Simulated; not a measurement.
## Ni: single-point calculation (part 1 of 2)

- system: Ni (I4/mmm, 1 atom in the cell)
- method: DFT, PBE, PAW with the program's default frozen-core files, fully relativistic files with spin-orbit coupling

The structure derives from a Materials Project entry. It belongs to a series of runs on one base structure; here: stretched by +4 % along [0.0, 0.0, 1.0] at fixed volume; spin-orbit coupling, moments along 100, PAW files. Figures and captions count atoms from 1; the log counts them from 0 in places.

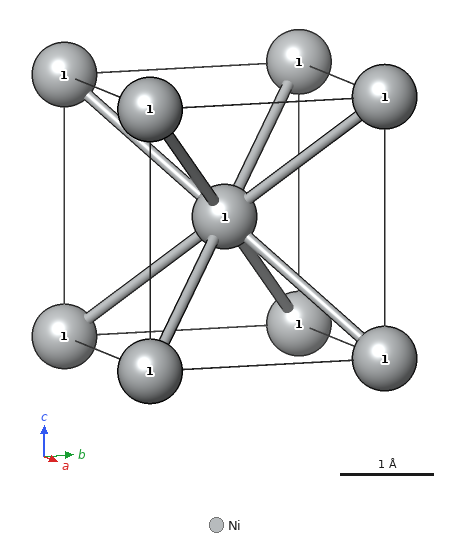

Fig. 1: The structure as given in the input (ball-and-stick view of the cell 2 times as large as that of the calculation, set on its symmetry axes, seen slightly off an axis; atoms are numbered from 1 in the order of the input).

## Summary

- outcome: converged
- space group (tolerance 0.01 Å): I4/mmm (139)
- electrons treated: 18
- free energy: −5839.9336 eV
- Fermi energy: 18.658 eV
- net moment of the cell: 0.55 μB
- integrated absolute moment: 0.61 μB
- hardware: 2 threads of Arm Neoverse V1, 24 GiB of memory available, shared host
- wall time: 43 s (CPU time 86 s)
- peak memory: 0.55 GiB

## Input file
```yaml
crystal:
  lattice:
    - [-1.3568446506, 1.3568446506, 1.4390640888]
    - [1.3568446506, -1.3568446506, 1.4390640888]
    - [1.3568446506, 1.3568446506, -1.4390640888]
  atoms:
    - { symbol: Ni, position: [0.0, 0.0, 0.0], spin: 0.6, spin_axis: [1.0, 0.0, 0.0] }
magnetization:
  noncollinear: true
  spin_orbit: true
kpoints:
  mp_grid: { grid: [15, 15, 15] }
scf:
  occupations: { method: fermi_dirac, width: 0.05 }
  convergence: { dr2_threshold: 1.0e-09 }
  max_iter: 120
  lower_state_search: "off"
hamiltonian:
  xc: pbe
  pseudopotentials: { kind: paw_fr }
output:
  eigenvalues: false
  hubbard: { sites: [{ species: Ni, l: d }] }
  write_density: true
  write_potential: true
  elf: true
  volumetric_format: npy
```

Command:
```bash
dft run input.yaml --threads 2 --pin off --max-ram 4096MiB --backend cpu --events-out ev --progress --plain --runs-dir out
```

## The program's output
```
settings of this run that can trade accuracy for cost: output.eigenvalues: false. Do not mix this run's numbers with those of runs without the same settings; the input reference describes each key
Engine: dft, aarch64-unknown-linux-gnu
Pseudopotentials: kind: paw_fr
Pseudopotential: Ni, paw_fr, valence charge 18, recommended cutoff 420 eV (normal), Ni.paw#standard-fr
Functional definition: PBE
  parameter kappa = 0.804
  parameter beta = 0.06672455060314922
  exchange = pbe_x(kappa = kappa, mu = beta*pi^2/3)
  correlation = pbe_c(beta = beta)
Crystal: 1 atoms, lattice volume = 10.597 Å³
Basis set: ecut = 420 eV, 201 PW (Γ)
Bands: 26, of which v1, the nominal top of the filled ones, is band 18 counted from 1 (17 counted from 0)
Symmetry: 4 space group operations + 4 with time reversal
Magnetic group: BNS 71.536 (UNI 634), of the structure as read, at distance tolerance 2.2e-5 Å
k-points: 512 of 3375 (time reversal used)
Projection manifold: j_resolved (fully-relativistic pseudo-atomic orbitals)
Non-local potential: Ni, projectors of the file, l = 0: 3, l = 1: 4, l = 2: 6, l = 3: 2
PAW form: soft (Blöchl's): semilocal exchange-correlation on the pseudo side does not see the compensation charge
PAW one-centre angular grid: Ni, 590 points (default); XC on 64 Gauss nodes
Initial density: superposition of atomic densities (chi_scale 0.1, normalization cell)
Starting moments: Σ|m| = 0.6 μB on 1 of 1 site
Initial wavefunctions: pseudopotential atomic-orbital guess
Functional: x = pbe(κ = 0.804, μ = 0.2195149727645171), c = pbe(β = 0.06672455060314922)
iter 1 solved again at ethr=3.26e-4 eV; its pass at ethr=3.10e-3 eV (dr2=5.87e-2 eV) is discarded
SCF iter   1: F=—  HF=-5839.924114 eV  |F-HF|=—  |Δ(HF+E_count)|=         —  Δρ=3.81e-2  dr2=5.72e-2  dr2_m=5.13e-3  ethr=3.26e-4  |M|=4.98e-1 ∫|m|=5.15e-1 μB  |m|>n=0.0e0 m-floor=0.0e0 τ_xc=0.0e0 mc-row=0.0e0  β_m=0.30  ⟨swp⟩=1.8  Hψ=87153  notcnv=0
preconditioner: auto → none  [metal: Δε(μ)=0.002 eV  Ē_g=14.474 eV  σ=0.050 eV  W_gap=0.01  n_scr=0 (ndim 8)  ℏωp=36.1 eV  f_vac=0.000  D(μ)=2.08/eV (n_scr^D=42)]
SCF iter   2: F=—  HF=-5839.925294 eV  |F-HF|=—  |Δ(HF+E_count)|=   1.18e-3  Δρ=1.43e-2  dr2=2.49e-3  dr2_m=3.02e-3  ethr=3.18e-4  |M|=5.00e-1 ∫|m|=5.25e-1 μB  |m|>n=0.0e0 m-floor=0.0e0 τ_xc=2.3e-5 mc-row=0.0e0  β_m=0.30  ⟨swp⟩=2.6  Hψ=21918  notcnv=0
SCF iter   3: F=—  HF=-5839.927219 eV  |F-HF|=—  |Δ(HF+E_count)|=   1.92e-3  Δρ=1.45e-2  dr2=6.50e-3  dr2_m=1.97e-3  ethr=1.38e-5  |M|=4.97e-1 ∫|m|=5.29e-1 μB  |m|>n=0.0e0 m-floor=0.0e0 τ_xc=3.6e-5 mc-row=0.0e0  β_m=1.00  ⟨swp⟩=2.1  Hψ=26277  notcnv=0  defer=304
SCF iter   4: F=—  HF=-5839.930960 eV  |F-HF|=—  |Δ(HF+E_count)|=   3.74e-3  Δρ=3.82e-3  dr2=3.12e-4  dr2_m=3.56e-4  ethr=1.38e-5  |M|=4.94e-1 ∫|m|=5.44e-1 μB  |m|>n=0.0e0 m-floor=0.0e0 τ_xc=3.4e-5 mc-row=0.0e0  β_m=1.00  ⟨swp⟩=2.1  Hψ=26248  notcnv=0  defer=408
SCF iter   5: F=—  HF=-5839.931580 eV  |F-HF|=—  |Δ(HF+E_count)|=   6.20e-4  Δρ=2.36e-3  dr2=1.95e-4  dr2_m=1.36e-4  ethr=1.73e-6  |M|=4.97e-1 ∫|m|=5.52e-1 μB  |m|>n=0.0e0 m-floor=0.0e0 τ_xc=4.2e-5 mc-row=0.0e0  β_m=1.00  ⟨swp⟩=1.5  Hψ=13826  notcnv=0  defer=408
SCF iter   6: F=—  HF=-5839.932116 eV  |F-HF|=—  |Δ(HF+E_count)|=   5.36e-4  Δρ=1.92e-3  dr2=5.86e-6  dr2_m=9.03e-5  ethr=1.08e-6  |M|=5.01e-1 ∫|m|=5.58e-1 μB  |m|>n=0.0e0 m-floor=0.0e0 τ_xc=4.9e-5 mc-row=0.0e0  β_m=1.00  ⟨swp⟩=1.2  Hψ=12899  notcnv=0  defer=407
SCF iter   7: F=—  HF=-5839.932496 eV  |F-HF|=—  |Δ(HF+E_count)|=   3.80e-4  Δρ=1.63e-3  dr2=4.80e-6  dr2_m=6.51e-5  ethr=3.26e-8  |M|=5.06e-1 ∫|m|=5.63e-1 μB  |m|>n=0.0e0 m-floor=0.0e0 τ_xc=5.5e-5 mc-row=0.0e0  β_m=1.00  ⟨swp⟩=2.0  Hψ=22157  notcnv=0  defer=407
SCF iter   8: F=—  HF=-5839.932777 eV  |F-HF|=—  |Δ(HF+E_count)|=   2.81e-4  Δρ=1.50e-3  dr2=1.73e-6  dr2_m=5.47e-5  ethr=2.67e-8  |M|=5.10e-1 ∫|m|=5.67e-1 μB  |m|>n=0.0e0 m-floor=0.0e0 τ_xc=5.9e-5 mc-row=0.0e0  β_m=1.00  ⟨swp⟩=2.0  Hψ=21983  notcnv=0  defer=407
SCF iter   9: F=—  HF=-5839.932976 eV  |F-HF|=—  |Δ(HF+E_count)|=   1.99e-4  Δρ=1.36e-3  dr2=5.40e-7  dr2_m=4.51e-5  ethr=9.59e-9  |M|=5.13e-1 ∫|m|=5.71e-1 μB  |m|>n=0.0e0 m-floor=0.0e0 τ_xc=6.3e-5 mc-row=0.0e0  β_m=1.00  ⟨swp⟩=2.0  Hψ=22272  notcnv=0  defer=408
SCF iter  10: F=—  HF=-5839.933121 eV  |F-HF|=—  |Δ(HF+E_count)|=   1.45e-4  Δρ=1.25e-3  dr2=6.52e-7  dr2_m=3.80e-5  ethr=3.00e-9  |M|=5.17e-1 ∫|m|=5.75e-1 μB  |m|>n=0.0e0 m-floor=0.0e0 τ_xc=6.6e-5 mc-row=0.0e0  β_m=1.00  ⟨swp⟩=2.0  Hψ=22244  notcnv=0  defer=408
SCF iter  11: F=—  HF=-5839.933229 eV  |F-HF|=—  |Δ(HF+E_count)|=   1.08e-4  Δρ=1.14e-3  dr2=3.69e-8  dr2_m=3.16e-5  ethr=3.00e-9  |M|=5.20e-1 ∫|m|=5.79e-1 μB  |m|>n=0.0e0 m-floor=0.0e0 τ_xc=6.9e-5 mc-row=0.0e0  β_m=1.00  ⟨swp⟩=2.0  Hψ=22071  notcnv=0  defer=408
SCF iter  12: F=—  HF=-5839.933310 eV  |F-HF|=—  |Δ(HF+E_count)|=   8.17e-5  Δρ=1.04e-3  dr2=1.64e-8  dr2_m=2.65e-5  ethr=2.05e-10  |M|=5.22e-1 ∫|m|=5.82e-1 μB  |m|>n=0.0e0 m-floor=0.0e0 τ_xc=7.1e-5 mc-row=0.0e0  β_m=1.00  ⟨swp⟩=3.0  Hψ=24770  notcnv=0  defer=408
SCF iter  13: F=—  HF=-5839.933373 eV  |F-HF|=—  |Δ(HF+E_count)|=   6.29e-5  Δρ=9.49e-4  dr2=7.70e-9  dr2_m=2.20e-5  ethr=9.13e-11  |M|=5.25e-1 ∫|m|=5.85e-1 μB  |m|>n=0.0e0 m-floor=0.0e0 τ_xc=7.3e-5 mc-row=0.0e0  β_m=1.00  ⟨swp⟩=3.2  Hψ=27193  notcnv=0  defer=408
SCF iter  14: F=—  HF=-5839.933423 eV  |F-HF|=—  |Δ(HF+E_count)|=   4.93e-5  Δρ=8.67e-4  dr2=6.52e-8  dr2_m=1.83e-5  ethr=4.28e-11  |M|=5.27e-1 ∫|m|=5.87e-1 μB  |m|>n=0.0e0 m-floor=0.0e0 τ_xc=7.5e-5 mc-row=0.0e0  β_m=0.30  ⟨swp⟩=3.2  Hψ=28418  notcnv=0  defer=408
Mixer restart at iter 14: flushing history
spin-set hold released at iteration 14 (site moments contracting): the magnetisation degrees of freedom join the quasi-Newton model from the next iteration; the mixer history was flushed
SCF iter  15: F=—  HF=-5839.933490 eV  |F-HF|=—  |Δ(HF+E_count)|=   6.68e-5  Δρ=1.32e-3  dr2=3.46e-8  dr2_m=4.25e-5  ethr=4.28e-11  |M|=5.29e-1 ∫|m|=5.89e-1 μB  |m|>n=0.0e0 m-floor=0.0e0 τ_xc=7.5e-5 mc-row=0.0e0  β_m=0.65  ⟨swp⟩=3.0  Hψ=30759  notcnv=0  defer=408
SCF iter  16: F=—  HF=-5839.933581 eV  |F-HF|=—  |Δ(HF+E_count)|=   9.17e-5  Δρ=1.92e-3  dr2=2.63e-7  dr2_m=9.00e-5  ethr=4.28e-11  |M|=5.35e-1 ∫|m|=5.96e-1 μB  |m|>n=0.0e0 m-floor=0.0e0 τ_xc=7.8e-5 mc-row=0.0e0  β_m=0.25  ⟨swp⟩=3.2  Hψ=31845  notcnv=0  defer=408
SCF iter  17: F=—  HF=-5839.933587 eV  |F-HF|=—  |Δ(HF+E_count)|=   5.50e-6  Δρ=1.09e-3  dr2=1.51e-5  dr2_m=2.88e-5  ethr=4.28e-11  |M|=5.37e-1 ∫|m|=5.98e-1 μB  |m|>n=0.0e0 m-floor=0.0e0 τ_xc=7.9e-5 mc-row=0.0e0  β_m=0.44  ⟨swp⟩=3.8  Hψ=33592  notcnv=0  defer=408
SCF iter  18: F=—  HF=-5839.933627 eV  |F-HF|=—  |Δ(HF+E_count)|=   4.02e-5  Δρ=2.39e-4  dr2=1.21e-7  dr2_m=1.39e-6  ethr=4.28e-11  |M|=5.46e-1 ∫|m|=6.09e-1 μB  |m|>n=0.0e0 m-floor=0.0e0 τ_xc=8.5e-5 mc-row=0.0e0  β_m=0.73  ⟨swp⟩=3.9  Hψ=34295  notcnv=0  defer=408
SCF iter  19: F=—  HF=-5839.933629 eV  |F-HF|=—  |Δ(HF+E_count)|=   2.27e-6  Δρ=5.55e-5  dr2=1.23e-8  dr2_m=7.57e-8  ethr=4.28e-11  |M|=5.49e-1 ∫|m|=6.12e-1 μB  |m|>n=0.0e0 m-floor=0.0e0 τ_xc=8.6e-5 mc-row=0.0e0  β_m=0.87  ⟨swp⟩=3.1  Hψ=29259  notcnv=0  defer=408
SCF iter  20: F=—  HF=-5839.933629 eV  |F-HF|=—  |Δ(HF+E_count)|=   1.41e-7  Δρ=2.65e-5  dr2=5.41e-10  dr2_m=1.71e-8  ethr=5.56e-12  |M|=5.49e-1 ∫|m|=6.12e-1 μB  |m|>n=0.0e0 m-floor=0.0e0 τ_xc=8.6e-5 mc-row=0.0e0  β_m=0.93  ⟨swp⟩=2.0  Hψ=43671  notcnv=0
SCF iter  21: F=-5839.933629 eV  HF=-5839.933629 eV  |F-HF|=4.55e-11  |Δ(HF+E_count)|=   8.41e-9  Δρ=1.28e-6  dr2=1.21e-11  dr2_m=4.55e-11  ethr=3.01e-12  |M|=5.49e-1 ∫|m|=6.12e-1 μB  |m|>n=0.0e0 m-floor=0.0e0 τ_xc=8.6e-5 mc-row=0.0e0  ⟨swp⟩=3.1  Hψ=34020  notcnv=0
SCF 1 converged in 21 iterations: F = -5839.933629 eV  dr2 = 1.21e-11
  greatest PAW one-centre occupation: 1.000 electrons in one spin orbital (limit 2), on the Ni atom at site 0 (counted from 0), in its partial waves of l = 1
```

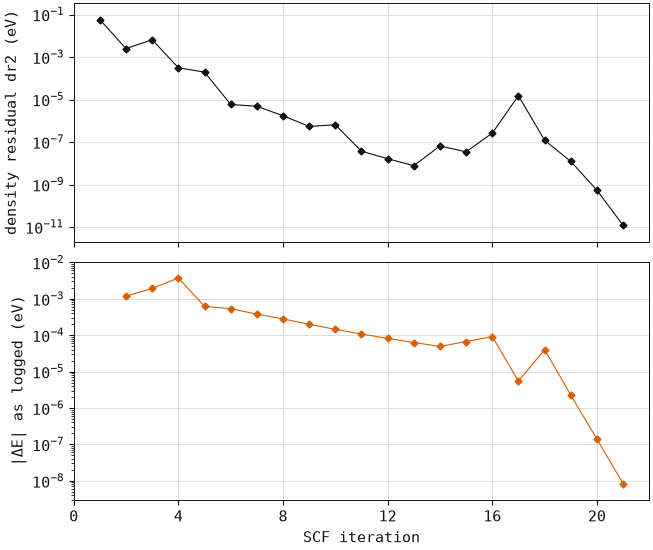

Fig. 2: Convergence of the self-consistent field: density residual dr2 and size of the energy change against the SCF iteration. The residual falls unevenly and jumps up by a factor of two or more 4 times on the way down.

```
SCF converged after 21 iterations
Magnetization: |M| = 0.5488 μB,  M = (+0.5488, +0.0000, +0.0000) μB
Absolute magnetization: 0.6129 μB (∫|m|, with the PAW one-centre terms)
  site 0: m = (+0.5783, -0.0000, +0.0000) μB, |m| = 0.5783 μB  (R = 0.99 Å)
Free energy (F): -5839.933629 eV
Harris-Foulkes:  -5839.933629 eV  (|F-HF|=4.55e-11)
Internal energy: -5839.918540 eV  (E = F + TS)
E sigma→0 (E₀):  -5839.926085 eV
Entropy (-TS):   -0.015089 eV (-15.089 meV/atom)
Fermi energy:    18.658252 eV
```
